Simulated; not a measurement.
Structure data:

```
CELL_PARAMETERS angstrom
4.46467 0.00000 0.00000
-2.23234 3.86652 0.00000
0.00000 0.00000 4.85038
ATOMIC_POSITIONS crystal
Ba 0.00000 0.00000 0.00000
Ga 0.33333 0.66667 0.50000
Si 0.66667 0.33333 0.50000
```

Q: Characterise the structure given above.

A: The stoichiometry is BaGaSi. Space group P-6m2 (No. 187), lattice primitive hexagonal. With Z = 1, the cell contains 1 Ba, 1 Ga, 1 Si. Ba bonds to six Ga and six Si (3.54 Å to Ga, 3.54 Å to Si). Each Ga atom is coordinated by six Ba and three Si (3.54 Å to Ba, 2.58 Å to Si). About every Si there are six Ba and three Ga (3.54 Å to Ba, 2.58 Å to Ga). With all bonds counted the structure is a three-dimensional framework. Leaving out the bonds to Ba, what remains is GaSi layers parallel to (001).

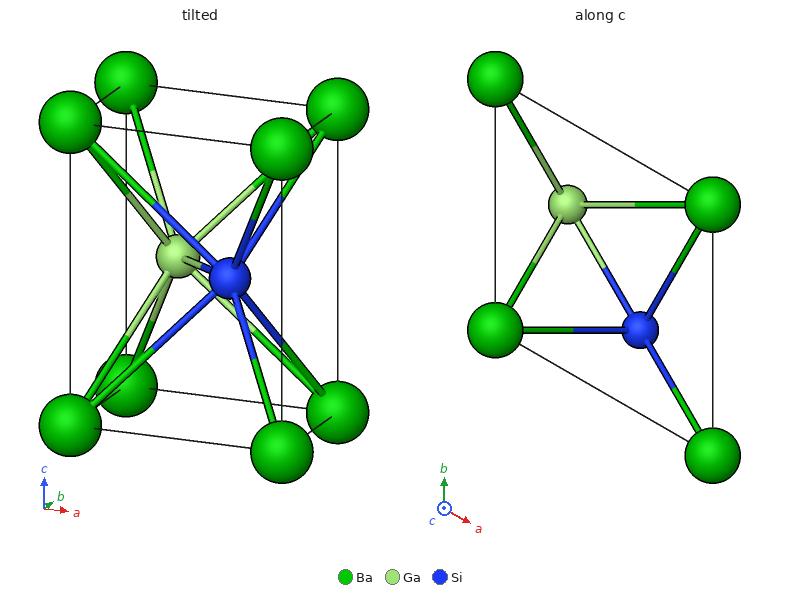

The figure gives a ball-and-stick picture of the atoms, viewed slightly off an axis and along the c axis. The frame is the conventional unit cell; atoms at its boundary are shown with their periodic copies.

Origin of the cell: a structure listed in the Materials Project. It was relaxed with DFT PBEsol, scalar-relativistic, plane waves, PAW under a constraint or pressure on the cell, so some stress remains.

The PBEsol cell relaxation behind this (3 atoms in its input) took 54 s of wall time on one thread (processor not recorded). The program was a development build.
